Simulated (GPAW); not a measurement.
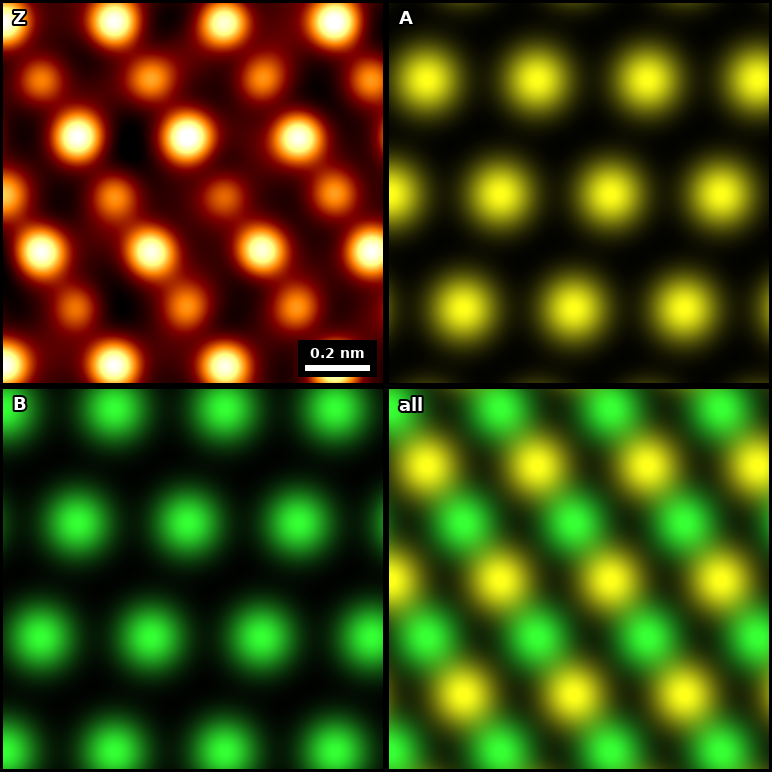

SbAs (R-3m, No. 166) along [100]. Panel Z: The image is simulated as a sum over atoms of Z^1.7, blurred by a 1.29 Å probe (no channelling). The probe carries 25 % of its weight in a tail 2.5 times as wide. The speckle of an amorphous layer was added. The other panels are simulated element maps (the number of atoms of one element along the beam, blurred by 1.7 Å; each on its own scale, no channelling); the last overlays them. Atomic positions: an entry of the Crystallography Open Database, as set up for an electronic-structure calculation.

```cif
data_structure
_symmetry_space_group_name_H-M 'R-3m:H'
_symmetry_Int_Tables_number 166
_cell_length_a 4.0255
_cell_length_b 4.0255
_cell_length_c 10.8370
_cell_angle_alpha 90.000
_cell_angle_beta 90.000
_cell_angle_gamma 120.000
_cell_volume 152.08
loop_
_atom_site_label
_atom_site_type_symbol
_atom_site_symmetry_multiplicity
_atom_site_Wyckoff_symbol
_atom_site_fract_x
_atom_site_fract_y
_atom_site_fract_z
_atom_site_occupancy
Sb1 Sb 3 b 0.33333 0.66667 0.16667 1
As1 As 3 a 0.00000 0.00000 0.00000 1
```

**Which element does each lettered map show?**

A: As, B: Sb. The projected cell (3.49 × 3.79 Å, 108°) holds 2 columns: 1 of Sb and 1 of As. No column is shared by two of the mapped elements.

Cost: a run of the PBE single point behind this (2 atoms in its input) took 37 s of wall time on one thread of AMD EPYC 7R43 (Zen 3). The host was shared with other jobs, which can slow a run.
